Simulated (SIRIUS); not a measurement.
# A series of single points on Mo

System: Mo (Im-3m, 1 atom in the cell).
Method: Kohn-Sham DFT of a periodic cell, PBEsol, dojo-sr-pbesol-0.4.1-standard, no spin polarisation (SIRIUS 7.10.0).

The 7 runs differ only in the geometry, by an even scaling of the cell at fixed fractional positions. The structure derives from a Materials Project entry.

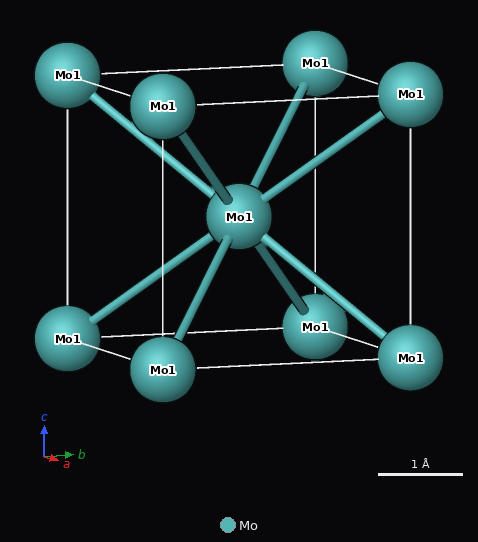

Figure 1. The structure of run 4 (ball-and-stick view of the cell 2 times as large as that of the calculation, set on its symmetry axes, seen slightly off an axis; atoms are numbered from 1 in the order of the input). An atom can appear more than once, as a periodic image.

**Input of run 4**
```
{
  "control": {
    "processing_unit": "cpu",
    "verbosity": 2,
    "num_bands_to_print": 14,
    "print_forces": true,
    "print_stress": true
  },
  "parameters": {
    "electronic_structure_method": "pseudopotential",
    "xc_functionals": ["XC_GGA_X_PBE_SOL", "XC_GGA_C_PBE_SOL"],
    "gk_cutoff": 9.0,
    "pw_cutoff": 18.0,
    "ngridk": [12, 12, 12],
    "shiftk": [0, 0, 0],
    "smearing": "fermi_dirac",
    "smearing_width": 0.0018374661,
    "num_bands": 14,
    "num_mag_dims": 0,
    "num_dft_iter": 100,
    "energy_tol": 1e-08,
    "density_tol": 1e-06
  },
  "iterative_solver": {
    "type": "davidson",
    "min_tolerance": 1e-09,
    "tolerance_scale": [0.1, 0.25]
  },
  "mixer": {
    "type": "anderson",
    "beta": 0.7,
    "max_history": 8
  },
  "settings": {
    "tol_ne": 1e-10,
    "pseudo_grid_cutoff": 6.5
  },
  "unit_cell": {
    "lattice_vectors": [
      [-0.57735026919, 0.57735026919, 0.57735026919],
      [0.57735026919, -0.57735026919, 0.57735026919],
      [0.57735026919, 0.57735026919, -0.57735026919]
    ],
    "lattice_vectors_scale": 5.1839677754,
    "atom_coordinate_units": "lattice",
    "atom_types": ["Mo"],
    "atom_files": {
      "Mo": "Mo.json"
    },
    "atoms": {
      "Mo": [
        [0.0, 0.0, 0.0]
      ]
    }
  }
}
```

Command:
```bash
upf_to_json Mo.upf
OMP_NUM_THREADS=1 sirius.scf --input=sirius.json --output=out.json --task=0
```

Lattice vectors (Å) and fractional positions of run 4:
```
  -1.583809    1.583809    1.583809
   1.583809   -1.583809    1.583809
   1.583809    1.583809   -1.583809
Mo  0.000000  0.000000  0.000000
```

Run 5 has the same physical settings and fractional positions; its lattice vectors (Å) are:
```
  -1.594298    1.594298    1.594298
   1.594298   -1.594298    1.594298
   1.594298    1.594298   -1.594298
```

**Results, with one run withheld**

```tsv
run	volume per atom (Å³)	free energy per atom, from the lowest run given (meV)	pressure (GPa)
1	14.938	9.20	7.85
2	15.256	0.00	1.48
3	15.574	2.78	−4.23
4	15.892	16.30	−9.35
5	16.209	?	?
6	16.527	71.20	−18.05
7	16.845	110.68	−21.73
```

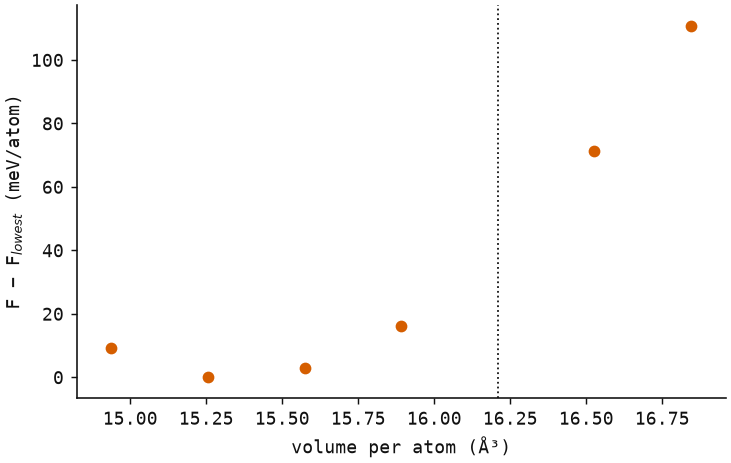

Figure 2. Free energy per atom of the runs given; the dotted line marks run 5.

Fit the runs given and predict run 5.

A cubic polynomial in V^(−2/3) (the Birch–Murnaghan form), fitted to the 6 runs given, misses them by at most 0.02 meV per atom. With x = V^(−2/3) − 0.15872 Å⁻², it reads F = 12.086 − 7592.5 x + 1.1513e+06 x² + 1.1936e+06 x³ (meV per atom). At run 5 it gives 39.41 meV per atom, and the run itself gives 39.44. The slope of the fit gives a pressure −dF/dV of −13.91 GPa there, and the run prints −13.94 GPa. The fit has its minimum at 15.336 Å³ per atom, where V d²F/dV² gives 283 GPa: the bulk modulus at this level, since symmetry fixes the shape and the positions.

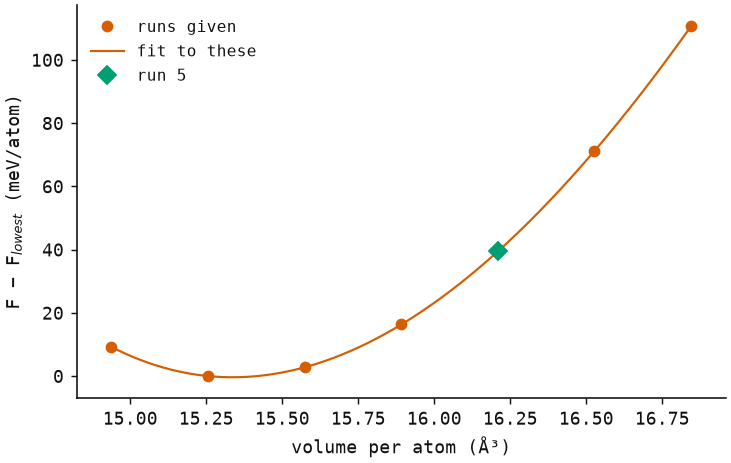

Figure 3. The fit and the withheld run.

**Some lines of the output (run 5)**
```
[...]
[find] Free energy (E-TS)             :     -70.27540384 (Ha),    -140.55080769 (Ry)
[find] Efermi                         :       0.74620105
[find] Total energy                   :     -70.27530949 (Ha),    -140.55061898 (Ry)
[find] Free energy (E-TS)             :     -70.27540411 (Ha),    -140.55080822 (Ry)
[find] Efermi                         :       0.74616612
[find] Total energy                   :     -70.27530954 (Ha),    -140.55061909 (Ry)
[find] Free energy (E-TS)             :     -70.27540415 (Ha),    -140.55080831 (Ry)
[find] Efermi                         :       0.74618463
[find] Total energy                   :     -70.27530955 (Ha),    -140.55061909 (Ry)
[find] Free energy (E-TS)             :     -70.27540416 (Ha),    -140.55080832 (Ry)
[find] Efermi                         :       0.74618420
[find] Total energy                   :     -70.27530955 (Ha),    -140.55061910 (Ry)
[find] Efermi                         :       0.74618398
[find] Efermi                         :       0.74618404
```

Timing: 7 timed runs behind this (PBEsol single point) took 14 to 22 s of wall time each (median 15 s), on one thread of Arm Neoverse V2. The hosts were shared with other jobs.
